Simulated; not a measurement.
System: SiGe, space group P6_3mc (No. 186).

Structure:
```
CELL_PARAMETERS angstrom
3.90445 0.00000 0.00000
-1.95223 3.38135 0.00000
0.00000 0.00000 6.45078
ATOMIC_POSITIONS crystal
Ge 0.33333 0.66667 0.00039
Ge 0.66667 0.33333 0.50039
Si 0.33333 0.66667 0.37461
Si 0.66667 0.33333 0.87461
```

Method: plane-wave DFT, no spin polarisation; elastic constants in Voigt order on the axes of the given cell. Level: PBEsol.

```tsv
setting	value
k mesh	8×8×4
occupations	fixed
potentials	built-in PAW
wave cutoff	420 eV
density cutoff	1680 eV
program settings	xc grid level 2, xc grid task forces
```

What does the calculation give for the Young's modulus as a surface whose radius and colour give its value in each direction?

Over all directions E runs from 121 to 181 GPa, a ratio of 1.50. E is 151 GPa along x, 151 GPa along y and 181 GPa along z, and 122 GPa along the body diagonal x + y + z. The Hill averages are K = 80 GPa and G = 57 GPa; K/G = 1.41.

Stiffness matrix C (GPa), Voigt order:
```csv
,xx,yy,zz,yz,xz,xy
xx,165.6,44.3,27.9,0.0,0.0,0.0
yy,44.3,165.6,27.9,0.0,0.0,0.0
zz,27.9,27.9,188.9,0.0,0.0,0.0
yz,0.0,0.0,0.0,44.8,0.0,0.0
xz,0.0,0.0,0.0,0.0,44.8,0.0
xy,0.0,0.0,0.0,0.0,0.0,60.7
```

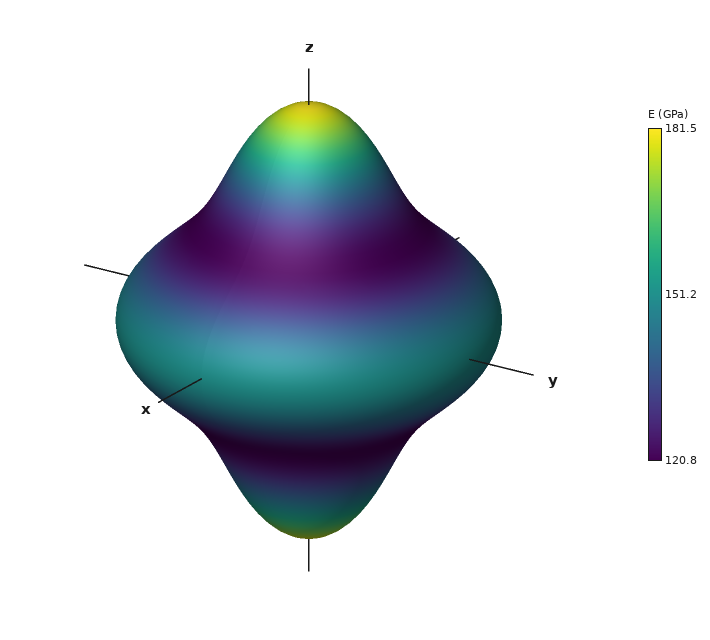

Time and hardware: a run of the PBEsol elastic-constant calculation behind this (4 atoms in its input) needed 1.7 min of wall time on 2 threads of AMD EPYC 7R43 (Zen 3), with a peak memory of 0.48 GiB. Launch command: `dft run input.yaml --threads 2 --pin off --max-ram 5632MiB --backend cpu --events-out ev --progress --plain --runs-dir out`. The host was shared, and the program was a development build.
